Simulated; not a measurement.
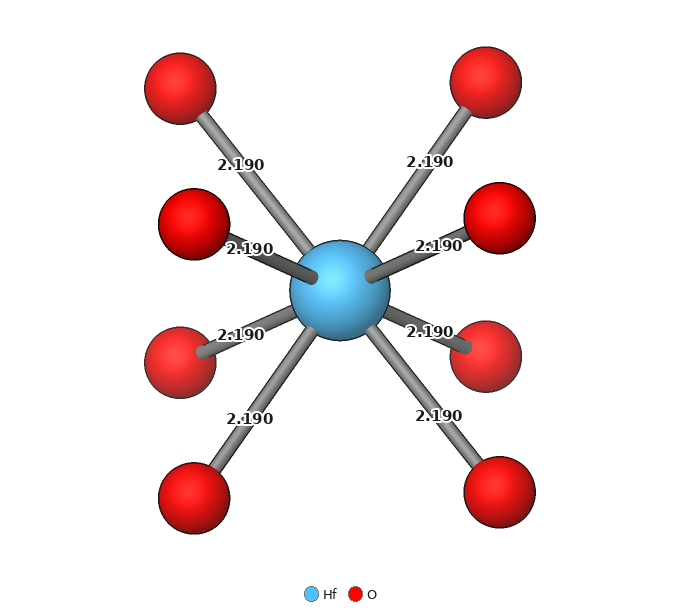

The surroundings of site Hf1 (at 0.000, 0.000, 0.000) in HfO2 (Fm-3m), with bond lengths in Å.

Origin of the cell: a calculation's input that goes back to an entry of the Crystallography Open Database (an earlier step may have relaxed or displaced it).

```
Hf O
1.0
     5.05836    0.00000    0.00000
     0.00000    5.05836    0.00000
     0.00000    0.00000    5.05836
Hf O
4 8
Direct
  0.00000 0.00000 0.00000
  0.00000 0.50000 0.50000
  0.50000 0.00000 0.50000
  0.50000 0.50000 0.00000
  0.25000 0.75000 0.75000
  0.25000 0.25000 0.75000
  0.25000 0.25000 0.25000
  0.25000 0.75000 0.25000
  0.75000 0.75000 0.25000
  0.75000 0.25000 0.25000
  0.75000 0.25000 0.75000
  0.75000 0.75000 0.75000
```

Bond valence s = exp((R0 − d)/b), R0 fitted to published crystal structures with b = 0.37 Å; R0 in Å: Hf4+–O 1.921.

Question: Calculate the bond-valence sum of Hf1 from the bonds drawn.

Answer: 8 × 0.483 = 3.87 v.u., against a formal valence of 4: underbonded (bonds long for this ion) by 0.13.

Question: And over the whole structure?

Answer:
| site | x, y, z | formal valence | bond-valence sum | difference |
| --- | --- | --- | --- | --- |
| Hf1 | 0.000, 0.000, 0.000 | +4 | 3.91 | -0.09 |
| O1 | 0.250, 0.750, 0.750 | −2 | 1.96 | -0.04 |

These sums include all anions within 5 Å. The global instability index (root mean square of the differences over all atoms) is 0.06 v.u.: little strain. The cell was not relaxed for this table, and a volume that is off by a few per cent shifts all sums together.

Run time: the calculation behind this (3 atoms in its input) took 4.1 s on 2 threads of Arm Neoverse V1, with a peak memory of 0.29 GiB. Command: `dft run input.yaml --threads 2 --pin off --max-ram 3686MiB --backend cpu --events-out ev --progress --plain --runs-dir out`. The host was shared, and the program was a development build.
